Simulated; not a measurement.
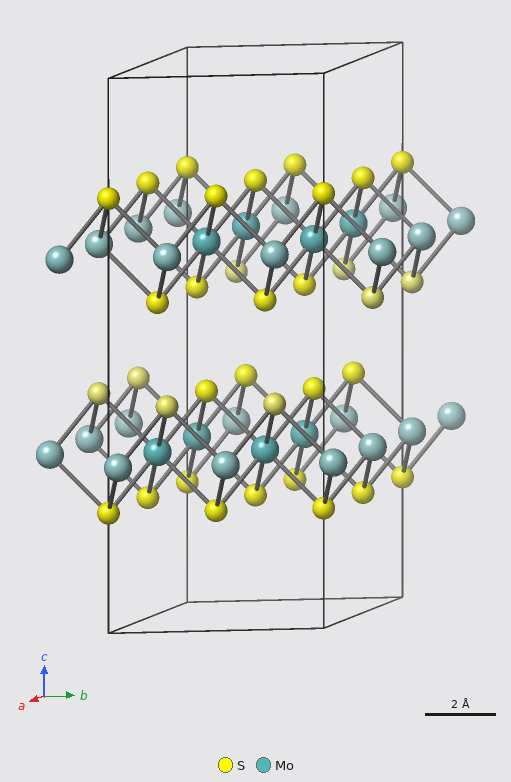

**Figure 1.** The structure as given in the input (ball-and-stick view of the cell of the calculation, with the vacuum cut short, seen slightly off an axis; neighbours outside the cell are drawn fainter). An atom can appear more than once, as a periodic image. Near neighbours in the periodic cell (some may lie outside the picture): S has 3 Mo at 2.42 Å; Mo has 6 S at 2.42 Å.

Run report: MoS2, geometry relaxation (part 1 of 3)

MoS2 (slab, 24 atoms in the cell), computed with DFT PBE+D3(BJ), scalar-relativistic, plane waves, PAW, no spin polarisation.

The structure derives from an entry of the Crystallography Open Database. The input holds or restrains some coordinates. It belongs to a series of runs on one base structure; here: clean slab, lower half held.

The program's output
```
Engine: dft, aarch64-unknown-linux-gnu
Pseudopotentials: kind: paw
Pseudopotential: S, paw, valence charge 6, recommended cutoff 420 eV (normal), S.paw
Pseudopotential: Mo, paw, valence charge 14, recommended cutoff 420 eV (normal), Mo.paw
Functional definition: PBE
  parameter kappa = 0.804
  parameter beta = 0.06672455060314922
  exchange = pbe_x(kappa = kappa, mu = beta*pi^2/3)
  correlation = pbe_c(beta = beta)
Crystal: 24 atoms, lattice volume = 889.926 Å³
Basis set: ecut = 420 eV, 17451 PW (Γ), exchange–correlation on 90×90×360 points (8 copies of the dense FFT grid, shifted against one another)
Bands: 128, of which v1, the nominal top of the filled ones, is band 104 counted from 1 (103 counted from 0)
Symmetry: 24 space group operations
k-points: 7 of 36 (time reversal used)
Non-local potential: S, projectors of the file, l = 0: 2, l = 1: 2, l = 2: 2
Non-local potential: Mo, projectors of the file, l = 0: 3, l = 1: 2, l = 2: 2, l = 3: 1
PAW form: soft (Blöchl's): semilocal exchange-correlation on the pseudo side does not see the compensation charge
PAW one-centre angular grid: S, 110 points (default); XC on 64 Gauss nodes
PAW one-centre angular grid: Mo, 590 points (default); XC on 64 Gauss nodes
Initial density: superposition of atomic densities (neutral atoms: chi_scale 0, normalization atom), corrected by the library's trained network
Initial wavefunctions: pseudopotential atomic-orbital guess
Functional: x = pbe(κ = 0.804, μ = 0.2195149727645171), c = pbe(β = 0.06672455060314922)
SCF iter   1: F=—  HF=-54104.747473 eV  |F-HF|=—  |Δ(HF+E_count)|=         —  Δρ=3.39e-3  dr2=2.52e-1  ethr=1.77e-3  p=-0.000 e·Å  D=-1.72e-15 V/Å  ΔV_dip=0.00 eV  dr2_dipole=6.45e-8  V_vac-E_F(+/−)=5.22/5.22 eV  ⟨swp⟩=7.9  Hψ=4390  notcnv=0
efield: sawtooth ramp at fractional position 0.9800 (placed from the atoms, in the widest stretch of the axis that holds none; the zero of the levels goes with the place), width 0.0400; the density the first Hamiltonian is built on has a dipole p = -0.000 e·Å; the dipole correction subtracts the counter field D = -1.72e-15 V/Å, which shifts the + side's vacuum level by +0.00 eV against the − side's; the planar-averaged density in the ramp window peaks in size at 3.0e-5 e/Å³
preconditioner: auto → LDOS  [metal: Δε(μ)=0.018 eV  Ē_g=7.449 eV  σ=0.100 eV  W_gap=0.10  n_scr=148 (ndim 8)  ℏωp=14.9 eV  f_vac=0.522  D(μ)=10.89/eV (n_scr^D=54)  β→1.0]
SCF iter   2: F=—  HF=-54104.735953 eV  |F-HF|=—  |Δ(HF+E_count)|=   1.15e-2  Δρ=1.65e-3  dr2=5.83e-2  ethr=1.21e-4  p=-0.000 e·Å  D=-2.03e-6 V/Å  ΔV_dip=0.00 eV  dr2_dipole=4.88e-8  V_vac-E_F(+/−)=5.14/5.14 eV  ⟨swp⟩=2.3  Hψ=1635  notcnv=0  defer=1
SCF iter   3: F=—  HF=-54104.726567 eV  |F-HF|=—  |Δ(HF+E_count)|=   9.39e-3  Δρ=3.28e-4  dr2=2.38e-3  ethr=2.80e-5  p=0.000 e·Å  D=5.10e-7 V/Å  ΔV_dip=-0.00 eV  dr2_dipole=4.95e-9  V_vac-E_F(+/−)=5.13/5.13 eV  ⟨swp⟩=2.4  Hψ=1588  notcnv=0  defer=1
SCF iter   4: F=—  HF=-54104.725044 eV  |F-HF|=—  |Δ(HF+E_count)|=   1.52e-3  Δρ=8.23e-5  dr2=5.59e-5  ethr=1.14e-6  p=0.000 e·Å  D=3.00e-7 V/Å  ΔV_dip=-0.00 eV  dr2_dipole=2.69e-10  V_vac-E_F(+/−)=5.12/5.12 eV  ⟨swp⟩=2.4  Hψ=1523  notcnv=0  defer=1
iter 5 did not close the SCF: its close was put off for the readings that it lacked (scf_convergence_deferred on its scf_iter line)
SCF iter   5: F=-54104.725074 eV  HF=-54104.725072 eV  |F-HF|=2.67e-6  |Δ(HF+E_count)|=   2.72e-5  Δρ=1.96e-5  dr2=2.75e-6  ethr=2.69e-8  p=0.000 e·Å  D=8.63e-8 V/Å  ΔV_dip=-0.00 eV  dr2_dipole=1.99e-11  V_vac-E_F(+/−)=5.12/5.12 eV  ⟨swp⟩=2.4  Hψ=1564  notcnv=0  defer=1
SCF iter   6: F=-54104.725075 eV  HF=-54104.725075 eV  |F-HF|=1.44e-7  |Δ(HF+E_count)|=   3.46e-6  Δρ=6.33e-6  dr2=3.38e-7  ethr=1.32e-9  p=-0.000 e·Å  D=-4.68e-8 V/Å  ΔV_dip=0.00 eV  dr2_dipole=2.00e-12  V_vac-E_F(+/−)=5.12/5.12 eV  ⟨swp⟩=17.9  Hψ=9204  notcnv=0
SCF 1 converged in 6 iterations: F = -54104.725075 eV  dr2 = 3.38e-7
  greatest PAW one-centre occupation: 0.998 electrons in one spin orbital (limit 2), on the Mo atom at site 19 (counted from 0), in its partial waves of l = 0
relax step   1: F+E_penalty+E_count = -54104.72507517 eV  Δ(F+E_penalty+E_count) = +0.000e0 eV  max|allowed force component| = 9.024e-2 eV/Å  Δτ_max = 0.0000 Å  (6 SCF iters, dr2 threshold 2.25e-5 eV, accepted)
Initial density: handed on by an earlier stage of this run
Initial wavefunctions: those handed on with the density
iter 1 solved again at ethr=4.84e-5 eV; its pass at ethr=3.10e-3 eV (dr2=1.01e-1 eV) is discarded
SCF iter   1: F=—  HF=-54104.748990 eV  |F-HF|=—  |Δ(HF+E_count)|=         —  Δρ=3.59e-3  dr2=9.79e-2  ethr=4.84e-5  p=0.000 e·Å  D=1.94e-7 V/Å  ΔV_dip=-0.00 eV  dr2_dipole=3.92e-3  V_vac-E_F(+/−)=5.12/5.12 eV  ⟨swp⟩=2.0  Hψ=3024  notcnv=0  defer=88
efield: sawtooth ramp at fractional position 0.9800 (handed on by an earlier solve), width 0.0400; the density the first Hamiltonian is built on has a dipole p = 0.000 e·Å; the dipole correction subtracts the counter field D = 1.94e-7 V/Å, which shifts the + side's vacuum level by -0.00 eV against the − side's; the planar-averaged density in the ramp window peaks in size at 1.9e-6 e/Å³
preconditioner: auto → LDOS  [metal: Δε(μ)=0.054 eV  Ē_g=7.436 eV  σ=0.100 eV  W_gap=0.29  n_scr=148 (ndim 8)  ℏωp=14.9 eV  f_vac=0.525  D(μ)=10.74/eV (n_scr^D=54)  β→1.0]
SCF iter   2: F=—  HF=-54104.738982 eV  |F-HF|=—  |Δ(HF+E_count)|=   1.00e-2  Δρ=1.55e-3  dr2=3.80e-2  ethr=4.71e-5  p=0.000 e·Å  D=2.61e-5 V/Å  ΔV_dip=-0.00 eV  dr2_dipole=1.01e-3  V_vac-E_F(+/−)=5.12/5.12 eV  ⟨swp⟩=2.0  Hψ=1527  notcnv=0  defer=88
SCF iter   3: F=—  HF=-54104.727827 eV  |F-HF|=—  |Δ(HF+E_count)|=   1.12e-2  Δρ=4.92e-4  dr2=3.35e-3  ethr=1.83e-5  p=-0.002 e·Å  D=-4.46e-4 V/Å  ΔV_dip=0.01 eV  dr2_dipole=1.07e-5  V_vac-E_F(+/−)=5.14/5.12 eV  ⟨swp⟩=2.6  Hψ=1495  notcnv=0  defer=88
SCF iter   4: F=—  HF=-54104.726701 eV  |F-HF|=—  |Δ(HF+E_count)|=   1.13e-3  Δρ=7.19e-5  dr2=4.74e-5  ethr=1.61e-6  p=-0.001 e·Å  D=-1.08e-4 V/Å  ΔV_dip=0.00 eV  dr2_dipole=6.05e-8  V_vac-E_F(+/−)=5.13/5.12 eV  ⟨swp⟩=2.7  Hψ=1496  notcnv=0  defer=88
SCF iter   5: F=—  HF=-54104.726199 eV  |F-HF|=—  |Δ(HF+E_count)|=   5.02e-4  Δρ=1.84e-5  dr2=4.34e-6  ethr=2.28e-8  p=-0.001 e·Å  D=-2.01e-4 V/Å  ΔV_dip=0.01 eV  dr2_dipole=3.26e-7  V_vac-E_F(+/−)=5.13/5.12 eV  ⟨swp⟩=3.0  Hψ=1935  notcnv=0  defer=88
SCF iter   6: F=—  HF=-54104.726200 eV  |F-HF|=—  |Δ(HF+E_count)|=   5.84e-7  Δρ=3.76e-6  dr2=1.10e-7  ethr=2.08e-9  p=-0.001 e·Å  D=-1.73e-4 V/Å  ΔV_dip=0.00 eV  dr2_dipole=1.58e-9  V_vac-E_F(+/−)=5.13/5.12 eV  ⟨swp⟩=2.0  Hψ=1269  notcnv=0  defer=88
SCF iter   7: F=-54104.726200 eV  HF=-54104.726200 eV  |F-HF|=8.65e-9  |Δ(HF+E_count)|=   3.33e-7  Δρ=1.09e-6  dr2=1.78e-8  ethr=4.81e-11  p=-0.001 e·Å  D=-1.70e-4 V/Å  ΔV_dip=0.00 eV  dr2_dipole=1.12e-10  V_vac-E_F(+/−)=5.13/5.12 eV  ⟨swp⟩=19.3  Hψ=8280  notcnv=0
SCF 2 converged in 7 iterations: F = -54104.726200 eV  dr2 = 1.78e-8
  greatest PAW one-centre occupation: 0.998 electrons in one spin orbital (limit 2), on the Mo atom at site 7 (counted from 0), in its partial waves of l = 0
relax step   2: F+E_penalty+E_count = -54104.72620005 eV  Δ(F+E_penalty+E_count) = -1.125e-3 eV  max|allowed force component| = 3.809e-2 eV/Å  Δτ_max = 0.0639 Å  (7 SCF iters, accepted)
SCF iter   1: F=—  HF=-54104.733683 eV  |F-HF|=—  |Δ(HF+E_count)|=         —  Δρ=1.65e-3  dr2=1.99e-2  ethr=9.88e-5  p=-0.001 e·Å  D=-1.70e-4 V/Å  ΔV_dip=0.00 eV  dr2_dipole=2.88e-4  V_vac-E_F(+/−)=5.13/5.12 eV  ⟨swp⟩=2.0  Hψ=1675  notcnv=0  defer=87
efield: sawtooth ramp at fractional position 0.9800 (handed on by an earlier solve), width 0.0400; the density the first Hamiltonian is built on has a dipole p = -0.001 e·Å; the dipole correction subtracts the counter field D = -1.70e-4 V/Å, which shifts the + side's vacuum level by +0.00 eV against the − side's; the planar-averaged density in the ramp window peaks in size at 2.6e-6 e/Å³
preconditioner: auto → LDOS  [metal: Δε(μ)=0.047 eV  Ē_g=7.432 eV  σ=0.100 eV  W_gap=0.25  n_scr=148 (ndim 8)  ℏωp=14.9 eV  f_vac=0.524  D(μ)=10.93/eV (n_scr^D=54)  β→1.0]
SCF iter   2: F=—  HF=-54104.731156 eV  |F-HF|=—  |Δ(HF+E_count)|=   2.53e-3  Δρ=7.20e-4  dr2=8.96e-3  ethr=9.55e-6  p=-0.002 e·Å  D=-4.31e-4 V/Å  ΔV_dip=0.01 eV  dr2_dipole=3.12e-4  V_vac-E_F(+/−)=5.14/5.12 eV  ⟨swp⟩=2.9  Hψ=1802  notcnv=0  defer=89
SCF iter   3: F=—  HF=-54104.728741 eV  |F-HF|=—  |Δ(HF+E_count)|=   2.41e-3  Δρ=2.32e-4  dr2=7.78e-4  ethr=4.31e-6  p=-0.000 e·Å  D=-4.05e-5 V/Å  ΔV_dip=0.00 eV  dr2_dipole=8.16e-6  V_vac-E_F(+/−)=5.12/5.12 eV  ⟨swp⟩=2.3  Hψ=1482  notcnv=0  defer=89
SCF iter   4: F=—  HF=-54104.728492 eV  |F-HF|=—  |Δ(HF+E_count)|=   2.49e-4  Δρ=3.23e-5  dr2=1.13e-5  ethr=3.74e-7  p=-0.001 e·Å  D=-1.74e-4 V/Å  ΔV_dip=0.00 eV  dr2_dipole=5.27e-7  V_vac-E_F(+/−)=5.13/5.12 eV  ⟨swp⟩=3.0  Hψ=1723  notcnv=0  defer=89
SCF iter   5: F=—  HF=-54104.727680 eV  |F-HF|=—  |Δ(HF+E_count)|=   8.13e-4  Δρ=7.55e-6  dr2=1.04e-6  ethr=5.44e-9  p=-0.001 e·Å  D=-1.15e-4 V/Å  ΔV_dip=0.00 eV  dr2_dipole=2.20e-7  V_vac-E_F(+/−)=5.13/5.12 eV  ⟨swp⟩=2.6  Hψ=1605  notcnv=0  defer=89
SCF iter   6: F=-54104.727680 eV  HF=-54104.727680 eV  |F-HF|=9.18e-8  |Δ(HF+E_count)|=   2.32e-7  Δρ=1.41e-6  dr2=2.10e-8  ethr=4.81e-11  p=-0.001 e·Å  D=-1.20e-4 V/Å  ΔV_dip=0.00 eV  dr2_dipole=4.13e-9  V_vac-E_F(+/−)=5.13/5.12 eV  ⟨swp⟩=19.0  Hψ=8348  notcnv=0
SCF 3 converged in 6 iterations: F = -54104.727680 eV  dr2 = 2.10e-8
relax step   3: F+E_penalty+E_count = -54104.72767996 eV  Δ(F+E_penalty+E_count) = -1.480e-3 eV  max|allowed force component| = 4.731e-3 eV/Å  Δτ_max = 0.0283 Å  (6 SCF iters, accepted)
```

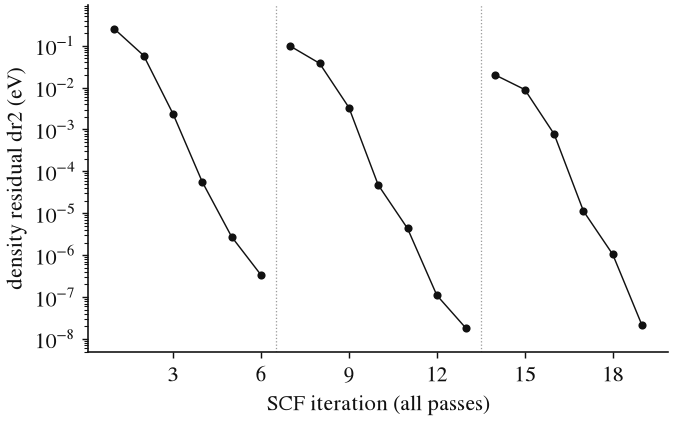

**Figure 2.** Convergence of the self-consistent field: density residual dr2 against the SCF iteration. The dotted lines part the SCF passes of the relaxation: geometry steps, rejected trials and re-solves on a re-selected basis. The passes take 6, 7 and 6 iterations.

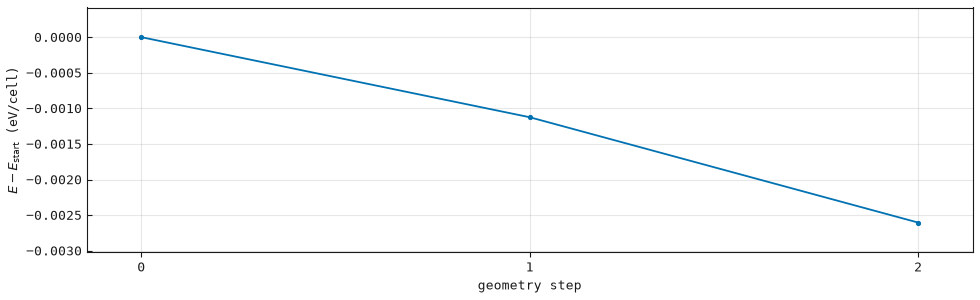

**Figure 3.** Progress of the restrained relaxation, step by step (the first geometry is step 0 here and step 1 in the log).

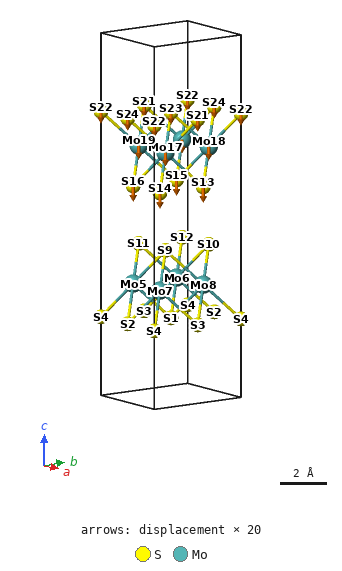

**Figure 4.** The starting structure with the displacements as orange arrows, magnified 20 times (ball-and-stick view of the cell of the calculation, with the vacuum cut short, seen slightly off an axis). The largest moves, 0.036 Å, are those of S13, S14, S15 and S16. By element the largest moves are S 0.036 Å, Mo 0.031 Å. The cell doesn't change. The energy falls by 2.6 meV per cell of the calculation in 2 geometry steps. The largest force component left free by the constraints goes from 0.09 to 0.0047 eV/Å. (Atoms are counted from 1 in the order of the input.)

```
WARN: The input density's exchange-correlation potential varies sharply where the density is thin. Do not read a vacuum level from v_tot or v_xc, or from such a field of the output density. On a cell that repeats whose density bears no net charge and no dipole along the vacuum's axis use v_es (v_loc + v_h of the components); under efield.dipole_correction with no amplitude use v_es + v_field, which holds any external_charges[].barrier, or the levels of the report's work_function block, which leave it out; under a non-zero efield.amplitude the vacuum is tilted and has no level; on a cell that repeats and bears such a dipole with no correction it is tilted too, and efield.dipole_correction with no amplitude gives each side of its ramp a level where efield: is served; in a cell that repeats whose density bears a net charge (total_charge, or a fill off its count) it is curved and has none; of a slab under crystal.periodic whose density bears no net charge use v_es, which has a level on each side, short of where the two are joined; of another it falls or rises all the way out and has none; of a slab beside external_charges read slab_vacuum_level instead, which it has where they leave it neutral. The grid or the basis barely resolves most such structure, and the values can differ between equally converged runs; as a rule a tighter scf.convergence.dr2_threshold does not remove it. Where the density itself ripples (under the LDA too) a higher basis.ecutwfc lessens it. The files hold the spikes' plane waves up to the density's cutoff. Files: v_tot and the like, and their columns of v_z.tsv (output.write_potential); v_xc and the like, and their columns of v_comp_z.tsv (output.write_potential_components); where files of the output density stand in their place, no point of their own thin density is over the threshold below, and this is of outcome.potential() and, of a run that writes arrays (npy), the arrays of these names. Measured: with its Gaussian average of σ = 0.25 Å subtracted twice, the exchange-correlation potential is over 0.1 eV at 42 of the grid points where the equally averaged density (valence and model cores) is under 1e-3 e/Å³, and 0.111 eV at the most among them, at an averaged density of 9.6e-8 e/Å³. See output.write_potential in the manual, Limitations
SCF converged after 6 iterations
Free energy (F): -54104.727680 eV
Harris-Foulkes:  -54104.727680 eV  (|F-HF|=9.18e-8)
Internal energy: -54104.673068 eV  (E = F + TS)
E sigma→0 (E₀):  -54104.700374 eV
Entropy (-TS):   -0.054612 eV (-2.276 meV/atom)
Fermi energy:    2.677247 eV
Dipole field:    D = -0.000161 V/Å  (p = -0.000791 e·Å, saw-weighted, corrected)
Work function:   Φ+ = 5.1269 eV   Φ− = 5.1228 eV
Levels:          The Fermi level and band energies are counted from a zero that moves with the ramp; work functions are not
--- Per-component energies (eV) ---
  E_band       = -2991.015885
  E_kinetic    = 5249.488506
  E_local      = -180593.444315  (includes V_loc(G=0)·N_el)
  E_nonlocal   = 1596.477134
  E_hartree    = 87611.271982
  E_xc         = -3026.637654
  E_vxc        = -3238.349498  (∫ρ·V_xc dr)
  E_paw        = -35212.937063  (= ΣΔE_a)
  E_vpaw       = -1227.740565  (= ΣTr[D̂ρ^β])
  E_aug_tail   = 0.000347  (compensation charges beyond the density's cutoff)
  E_efield     = 0.000000  (sawtooth field / dipole correction)
  E_vefield    = -0.000523  (∫n·V_field dr)
  E_ewald      = 70280.340454
  E_disp       = -9.232459  (pairwise vdW)
  E_smearing   = -0.054612  (= −TS)
  E_closure    = 0.000000  (closes the sum)
  Σ components = -54104.727680   (vs F -54104.727680, Δ=0.00e0)
--- Forces (eV/Å), atoms counted from 1 ---
  atom   1  S     -0.00000000    -0.00000000    -0.05338578
  atom   2  S     -0.00000000    -0.00000000    -0.05338578
  atom   3  S     -0.00000000    -0.00000000    -0.05338578
  atom   4  S     -0.00000000    -0.00000000    -0.05338578
  atom   5  Mo    -0.00000000    -0.00000000    -0.01852805
  atom   6  Mo    -0.00000000    -0.00000000    -0.01852805
  atom   7  Mo    -0.00000000    -0.00000000    -0.01852805
  atom   8  Mo    -0.00000000    -0.00000000    -0.01852805
  atom   9  S      0.00000000     0.00000000     0.07067396
  atom  10  S      0.00000000     0.00000000     0.07067396
  atom  11  S      0.00000000     0.00000000     0.07067396
  atom  12  S      0.00000000     0.00000000     0.07067396
  atom  13  S     -0.00000000    -0.00000000    -0.00361941
  atom  14  S     -0.00000000    -0.00000000    -0.00361941
  atom  15  S     -0.00000000     0.00000000    -0.00361941
  atom  16  S     -0.00000000    -0.00000000    -0.00361941
  atom  17  Mo     0.00000000     0.00000000     0.00473133
  atom  18  Mo     0.00000000     0.00000000     0.00473133
  atom  19  Mo     0.00000000     0.00000000     0.00473133
  atom  20  Mo     0.00000000     0.00000000     0.00473133
  atom  21  S      0.00000000     0.00000000     0.00012481
  atom  22  S      0.00000000     0.00000000     0.00012481
  atom  23  S      0.00000000     0.00000000     0.00012481
  atom  24  S      0.00000000     0.00000000     0.00012481
  max |Σ_I F_I| component: 1.26e-5 eV/Å
--- Band table (eV; the first three rows and the last of 7) ---
  k-point 0: bands = ["-59.0399", "-59.0375", "-58.9942", "-58.9942", "-58.9942", "-58.9919", "-58.9919", "-58.9919", "-33.4011", "-33.4011", "-33.4011", "-33.3957", "-33.3957", "-33.3957", "-33.1319", "-33.1286", "-33.0736", "-33.0736", "-33.0736", "-33.0691", "-33.0691", "-33.0691", "-33.0446", "-33.0446", "-33.0446", "-33.0417", "-33.0417", "-33.0417", "-32.9746", "-32.9746", "-32.9702", "-32.9702", "-12.4660", "-12.1814", "-11.3440", "-10.9750", "-10.6996", "-10.6996", "-10.6996", "-10.6002", "-10.6002", "-10.6002", "-9.9109", "-9.9109", "-9.9109", "-9.8050", "-9.8050", "-9.8050", "-4.4796", "-4.4796", "-4.4796", "-4.3245", "-4.3245", "-4.3245", "-4.2386", "-3.4723", "-2.9136", "-2.9136", "-2.9136", "-2.7663", "-2.7663", "-2.7663", "-2.3446", "-2.3446", "-2.3446", "-1.9918", "-1.9918", "-1.9918", "-1.3111", "-1.3111", "-1.3111", "-1.2299", "-1.2299", "-1.2299", "-1.0292", "-1.0282", "-1.0282", "-0.9945", "-0.9945", "-0.1662", "-0.1662", "-0.1662", "-0.1290", "-0.1290", "-0.1290", "0.2762", "0.3549", "0.3549", "0.3549", "0.5846", "0.5846", "0.5846", "1.0966", "1.0966", "1.0966", "1.3174", "1.3174", "1.3174", "1.3875", "1.8560", "1.8560", "1.8737", "1.8737", "2.3017", "2.5929", "2.5929", "2.7041", "2.7041", "4.0174", "4.0174", "4.0174", "4.0266", "4.0266", "4.0266", "4.5383", "4.5383", "4.5383", "4.7200", "4.7200", "4.7200", "5.8940", "5.8940", "5.9189", "5.9189", "5.9189", "6.0039", "6.0039", "6.2960"]
```

Cost: a run of the PBE+D3(BJ) relaxation behind this (24 atoms in its input) took 76 s (wall time) on 4 threads of Arm Neoverse V1, with a peak memory of 2.5 GiB. Command: `dft run input.yaml --threads 4 --pin off --max-ram 10240MiB --backend cpu --events-out ev --progress --plain --runs-dir out`. The host was shared, so the time is rough. The program was a development build.
